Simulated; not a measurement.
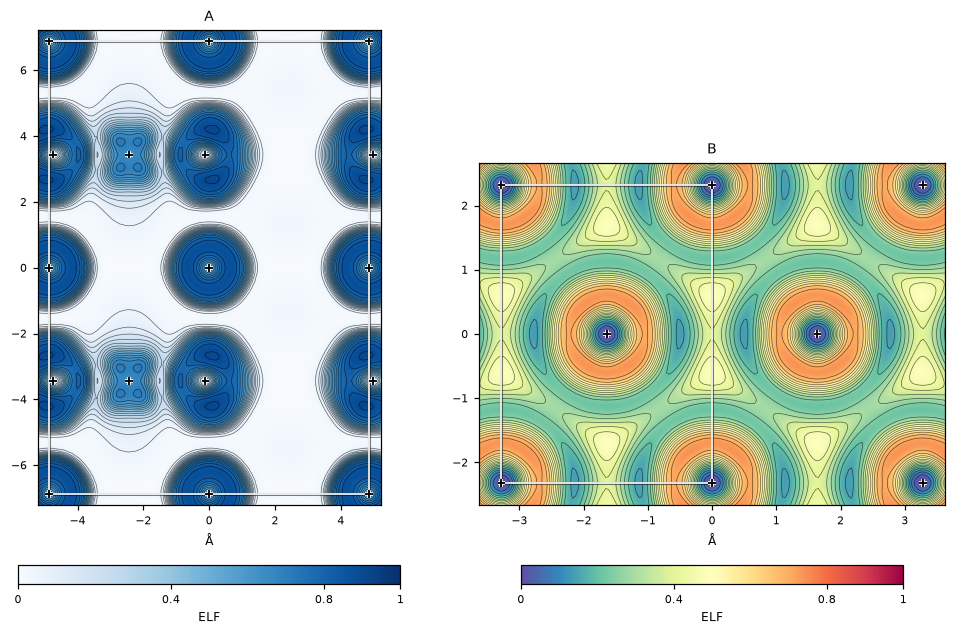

The ELF of 2 systems, each on a plane through atoms (crosses mark nuclei in the plane).

Method: DFT PBEsol, scalar-relativistic, plane waves, PAW.

System 1: Ta, the (101) plane of the conventional cell. Space group Im-3m; computed without spin polarisation.

System 2: K2PtCl6, the (110) plane of the conventional cell. Space group Fm-3m.

```
K Pt Cl
1.0
     9.72314    0.00000    0.00000
     0.00000    9.72314    0.00000
     0.00000    0.00000    9.72314
K Pt Cl
8 4 24
Direct
  0.25000 0.25000 0.25000
  0.75000 0.75000 0.25000
  0.75000 0.25000 0.75000
  0.25000 0.75000 0.75000
  0.75000 0.25000 0.25000
  0.25000 0.75000 0.25000
  0.25000 0.25000 0.75000
  0.75000 0.75000 0.75000
  0.00000 0.00000 0.00000
  0.50000 0.50000 0.00000
  0.50000 0.00000 0.50000
  0.00000 0.50000 0.50000
  0.23835 0.00000 0.00000
  0.73835 0.50000 0.00000
  0.73835 0.00000 0.50000
  0.23835 0.50000 0.50000
  0.00000 0.23835 0.00000
  0.50000 0.73835 0.00000
  0.50000 0.23835 0.50000
  0.00000 0.73835 0.50000
  0.76165 0.00000 0.00000
  0.26165 0.50000 0.00000
  0.26165 0.00000 0.50000
  0.76165 0.50000 0.50000
  0.50000 0.26165 0.00000
  0.00000 0.76165 0.00000
  0.00000 0.26165 0.50000
  0.50000 0.76165 0.50000
  0.00000 0.00000 0.23835
  0.50000 0.50000 0.23835
  0.50000 0.00000 0.73835
  0.00000 0.50000 0.73835
  0.50000 0.00000 0.26165
  0.00000 0.50000 0.26165
  0.00000 0.00000 0.76165
  0.50000 0.50000 0.76165
```

**Match each panel to its system.**

Panel A is system 2, K2PtCl6: the plane holds K, Pt and Cl. Pt–Cl (2.32 Å): the ELF peaks at about 0.80 in the valence shell of Cl, 0.8 Å from its nucleus, and is about 0.40 at the midpoint. Panel B is system 1, Ta: the plane holds Ta. Ta–Ta (2.84 Å): the ELF is about 0.30 at the midpoint: no localised pair shows between them.

Time and hardware: of two timed runs behind this (PBEsol cell relaxation), the shorter took 3.3 s of wall time and the longer 25 s, on 2 threads of Arm Neoverse V2 or Intel Xeon 6975P-C (Granite Rapids). Launch command: `dft run input.yaml --threads 2 --pin off --max-ram 5120MiB --backend cpu --events-out ev --progress --plain --runs-dir out`. The hosts were shared, so the times are rough. The program was a development build.
